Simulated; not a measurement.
# SnO: geometry relaxation (part 2 of 2)

Continued. System: SnO (slab, 4 atoms in the cell). Method: DFT PBE+D3(BJ), scalar-relativistic, plane waves, PAW, PAW set soft_1, no spin polarisation; cutoff 420 eV, 6×6×1 k-mesh, Gaussian smearing of 0.02 eV. The structure derives from an entry of the Crystallography Open Database.

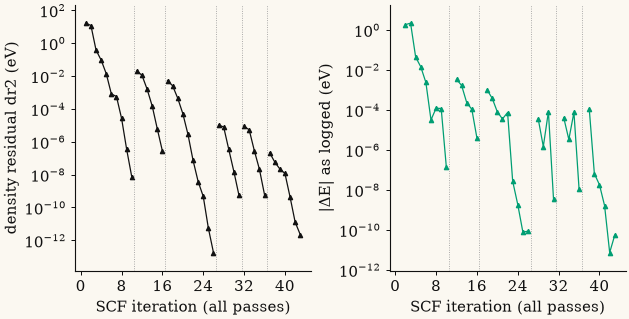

*Convergence of the self-consistent field: density residual dr2 and size of the energy change against the SCF iteration. The dotted lines part the SCF passes of the relaxation: geometry steps, rejected trials and re-solves on a re-selected basis.*

The 6 passes take 5 to 10 iterations each, 43 in all.

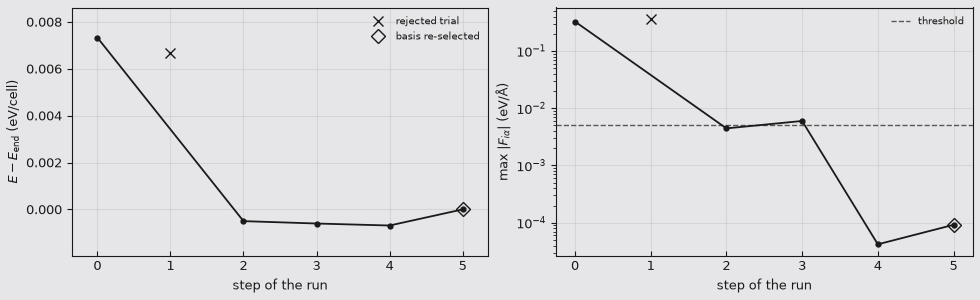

*Progress of the relaxation, step by step (the first geometry is step 0 here and step 1 in the log).*

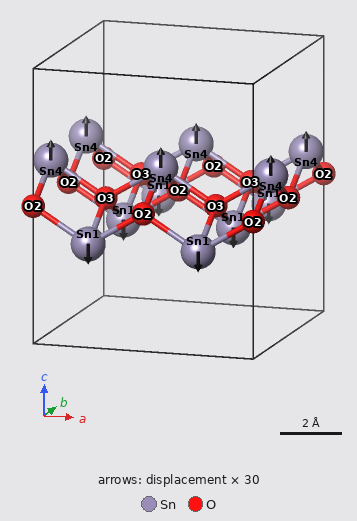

*The starting structure with the displacements (without the part carried along by the change of the cell) as black arrows, magnified 30 times (ball-and-stick view of the 2 × 2 repeat of the cell, with the vacuum cut short, seen slightly off an axis).*

The energy falls by 8.0 meV per cell of the calculation in 4 geometry steps. The largest force component goes from 0.33 to under 0.0001 eV/Å. The line search rejected the trial step at point 1 (counted from 0) and went back. The largest moves relative to the cell, 0.024 Å, are those of Sn1 and Sn4. O stays in place. In the plane the drawn cell goes a 7.673 → 7.640 Å (−0.4 %), b 7.673 → 7.640 Å (−0.4 %). Distances before and after: O2–Sn4 2.241 → 2.246 Å. A last SCF at the same geometry on a re-selected plane-wave basis shifts the energy by +0.7 meV per cell of the calculation. (Atoms are counted from 1 in the order of the input.)

```
basis re-selected at this cell: Δ(F+E_penalty+E_count) = +6.868e-4 eV, ΔP = -0.010 N/m vs the last step (what re-selecting the basis moved, of the pressure what is left beyond the Pulay correction that the steps carried, after the strain that the cell walked since its last selection, with what the two solves' SCF thresholds leave and, on support functions, any second-order correction that the steps lacked; it is no measure of the basis error at this ecutwfc). This SCF's stress stands 1.31e-2 N/m from its target on what of the cell is left free (relax.cell.stress_2d_tol is 2.00e-2 N/m) and its largest allowed force component is 9.21e-5 eV/Å (relax.f_tol is 5.00e-3 eV/Å): within both
SCF converged after 7 iterations
Free energy (F): -13183.982842 eV
Harris-Foulkes:  -13183.982842 eV  (|F-HF|=0.00e0)
Internal energy: -13183.982842 eV  (E = F + TS)
E sigma→0 (E₀):  -13183.982842 eV
Fermi energy:    -3.847472 eV
--- Per-component energies (eV) ---
  E_band       = -741.535063
  E_kinetic    = 670.834790
  E_local      = -66431.097356  (includes V_loc(G=0)·N_el)
  E_nonlocal   = 394.991069
  E_hartree    = 32848.478983
  E_xc         = -393.972736
  E_vxc        = -341.600142  (∫ρ·V_xc dr)
  E_paw        = -9063.102619  (= ΣΔE_a)
  E_vpaw       = -731.623477  (= ΣTr[D̂ρ^β])
  E_aug_tail   = 0.002091  (compensation charges beyond the density's cutoff)
  E_ewald      = 28790.431379
  E_disp       = -0.548445  (pairwise vdW)
  E_smearing   = -0.000000  (= −TS)
  E_closure    = 0.000000  (closes the sum)
  Σ components = -13183.982842   (vs F -13183.982842, Δ=0.00e0)
--- Forces (eV/Å), atoms counted from 1 ---
  atom   1  Sn     0.00000000     0.00000000     0.00009211
  atom   2  O      0.00000000     0.00000000     0.00000000
  atom   3  O      0.00000000     0.00000000    -0.00000000
  atom   4  Sn     0.00000000     0.00000000    -0.00009211
  max |Σ_I F_I| component: 1.36e-20 eV/Å
--- 2D stress c σ (N/m, compression-positive) ---
       -0.013076       0.000000       0.000000
        0.000000      -0.013076       0.000000
        0.000000       0.000000       0.000000
  P = ½ c Tr σ = -0.0131 N/m
--- Band table (eV; the first three rows and the last of 10) ---
  k-point 0: bands = ["-25.9763", "-25.6170", "-25.5733", "-25.5733", "-25.5638", "-25.5315", "-25.5268", "-25.4978", "-25.4916", "-25.4916", "-24.0420", "-21.5428", "-12.2900", "-10.0411", "-10.0411", "-9.1090", "-7.4607", "-7.0545", "-7.0545", "-5.4508", "-2.2757", "-2.1858", "-0.1744", "-0.0540"]
  k-point 1: bands = ["-25.9637", "-25.6227", "-25.5769", "-25.5724", "-25.5694", "-25.5682", "-25.5278", "-25.5181", "-25.4924", "-25.4827", "-23.8252", "-21.6729", "-12.2217", "-10.0260", "-9.8691", "-9.4721", "-7.7358", "-7.2930", "-6.9982", "-5.4196", "-1.6758 (-1.6758°)", "-1.6753 (-1.6753°)", "-0.7666", "0.1336"]
  k-point 2: bands = ["-25.9283", "-25.7488", "-25.5838", "-25.5801", "-25.5681", "-25.5677", "-25.5179", "-25.4969", "-25.4968", "-25.4781", "-23.2984", "-22.0611", "-11.9722", "-10.4422", "-9.7508", "-9.3836", "-8.2808", "-7.9079", "-6.6442", "-5.4666", "-1.8512", "-1.5501", "-0.4679", "-0.0778"]
  k-point 9: bands = ["-25.9098", "-25.9098", "-25.5844", "-25.5844", "-25.5464", "-25.5464", "-25.4847", "-25.4847", "-25.4693", "-25.4693", "-22.4025", "-22.4025", "-12.8530", "-12.8530", "-9.2426", "-9.2426", "-6.4098", "-6.4098", "-6.0759", "-6.0759", "-2.2756", "-2.2756", "-0.1680", "-0.1680"]
  ° read free of the cell's end (the report's vacuum.weakly_bound_levels)
--- Relaxed structure (5 steps of the walk, 4 accepted, 1 SCFs on fresh bases) ---
  F+E_penalty+E_count = -13183.98284232 eV   max|allowed force component| = 9.211e-5 eV/Å   (the final SCF, on the basis selected at the relaxed cell)
  cell:  # Å, volume = 447.0332 Å³
    - [3.8201713479553834, -7.226876516774304e-35, 0.0]
    - [-7.226876516774304e-35, 3.8201713479553834, 0.0]
    - [0.0, 0.0, 30.6319093906]
  atoms:
    - { symbol: Sn, position: [0.49999999999999994, 3.799456769789576e-37, 0.46142853512695853] }
    - { symbol: O, position: [2.2551614375525225e-36, -1.1643496552580958e-36, 0.49999999999999994] }
    - { symbol: O, position: [0.49999999999999994, 0.49999999999999994, 0.49999999999999994] }
    - { symbol: Sn, position: [-3.8239693941108e-36, 0.49999999999999994, 0.5385714648730413] }
```

Trajectory as extended XYZ (Å, eV, eV/Å), 6 frames, from step=1 to step=6:
```
4
Lattice="3.8364 0.0000 0.0000 0.0000 3.8364 0.0000 0.0000 0.0000 30.6319" Properties=species:S:1:pos:R:3:forces:R:3 step=1 energy=-13183.97551
Sn    1.9182    0.0000   14.1580    0.0000   0.0000  -0.3275
O     0.0000    0.0000   15.3160    0.0000   0.0000   0.0000
O     1.9182    1.9182   15.3160    0.0000   0.0000   0.0000
Sn    0.0000    1.9182   16.4739    0.0000   0.0000   0.3275
4
Lattice="3.8121 0.0000 0.0000 0.0000 3.8121 0.0000 0.0000 0.0000 30.6319" Properties=species:S:1:pos:R:3:forces:R:3 step=2 energy=-13183.97616 accepted=F
Sn    1.9060    0.0000   14.1116    0.0000   0.0000   0.3659
O     0.0000    0.0000   15.3160    0.0000   0.0000   0.0000
O     1.9060    1.9060   15.3160    0.0000   0.0000   0.0000
Sn    0.0000    1.9060   16.5203    0.0000   0.0000  -0.3659
4
Lattice="3.8231 0.0000 0.0000 0.0000 3.8231 0.0000 0.0000 0.0000 30.6319" Properties=species:S:1:pos:R:3:forces:R:3 step=3 energy=-13183.98334
Sn    1.9116    0.0000   14.1351    0.0000   0.0000   0.0045
O     0.0000    0.0000   15.3160    0.0000   0.0000   0.0000
O     1.9116    1.9116   15.3160    0.0000   0.0000   0.0000
Sn    0.0000    1.9116   16.4968    0.0000   0.0000  -0.0045
4
Lattice="3.8217 0.0000 0.0000 0.0000 3.8217 0.0000 0.0000 0.0000 30.6319" Properties=species:S:1:pos:R:3:forces:R:3 step=4 energy=-13183.98344
Sn    1.9108    0.0000   14.1346    0.0000   0.0000   0.0060
O     0.0000    0.0000   15.3160    0.0000   0.0000   0.0000
O     1.9108    1.9108   15.3160    0.0000   0.0000   0.0000
Sn    0.0000    1.9108   16.4973    0.0000   0.0000  -0.0060
4
Lattice="3.8202 0.0000 0.0000 0.0000 3.8202 0.0000 0.0000 0.0000 30.6319" Properties=species:S:1:pos:R:3:forces:R:3 step=5 energy=-13183.98353
Sn    1.9101    0.0000   14.1344    0.0000   0.0000   0.0000
O     0.0000    0.0000   15.3160    0.0000   0.0000   0.0000
O     1.9101    1.9101   15.3160    0.0000   0.0000   0.0000
Sn    0.0000    1.9101   16.4975    0.0000   0.0000   0.0000
4
Lattice="3.8202 0.0000 0.0000 0.0000 3.8202 0.0000 0.0000 0.0000 30.6319" Properties=species:S:1:pos:R:3:forces:R:3 step=6 energy=-13183.98284
Sn    1.9101    0.0000   14.1344    0.0000   0.0000   0.0001
O     0.0000    0.0000   15.3160    0.0000   0.0000   0.0000
O     1.9101    1.9101   15.3160    0.0000   0.0000   0.0000
Sn    0.0000    1.9101   16.4975    0.0000   0.0000  -0.0001
```

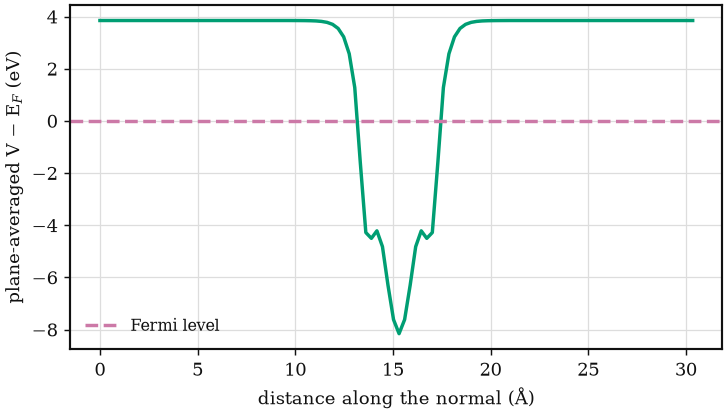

*Plane average of the electrostatic potential energy of an electron across the cell, from the Fermi level.*

The vacuum level lies 3.85 eV above the Fermi level.

This output came from the following input.

The input:
```yaml
crystal:
  lattice:
    - [3.8363721009, 0.0, 0.0]
    - [0.0, 3.8363721009, 0.0]
    - [0.0, 0.0, 30.6319093906]
  atoms:
    - { symbol: Sn, position: [0.5, 0.0, 0.4621970236] }
    - { symbol: O, position: [0.0, 0.0, 0.5] }
    - { symbol: O, position: [0.5, 0.5, 0.5] }
    - { symbol: Sn, position: [0.0, 0.5, 0.5378029764] }
  periodic: [true, true, false]
basis:
  ecutwfc: 420
kpoints:
  mp_grid: { grid: [6, 6, 1] }
hamiltonian:
  xc: pbe
  pseudopotentials: { kind: paw, paw: { folder: soft_1 } }
  dispersion: d3bj
scf:
  occupations: { method: gaussian, width: 0.02 }
output:
  forces: true
  stress: true
  eigenvalues: true
relax:
  adjacent_minimum: "off"
  f_tol: 0.005
  max_steps: 80
  cell: { stress_2d_tol: 0.02 }
```

Command:
```bash
dft run input.yaml --threads 1 --pin off --max-ram 3072MiB --backend cpu --events-out ev --progress --plain --runs-dir out
```

Summary:

```tsv
quantity	value
outcome	converged
electrons treated	40
free energy	−13183.9828 eV
vacuum level above the Fermi level, top face	3.85 eV
vacuum level above the Fermi level, bottom face	3.85 eV
Fermi energy	−3.847 eV
gap on the k-point mesh	3.11 eV
final volume	447.03 Å³
vacuum level above the Fermi level (upper face)	3.85 eV
largest force (length of the vector) at the end	under 0.001 eV/Å
hardware	1 thread of Arm Neoverse V2, 24 GiB of memory available, shared host
wall time	46 s
peak memory	0.54 GiB
```
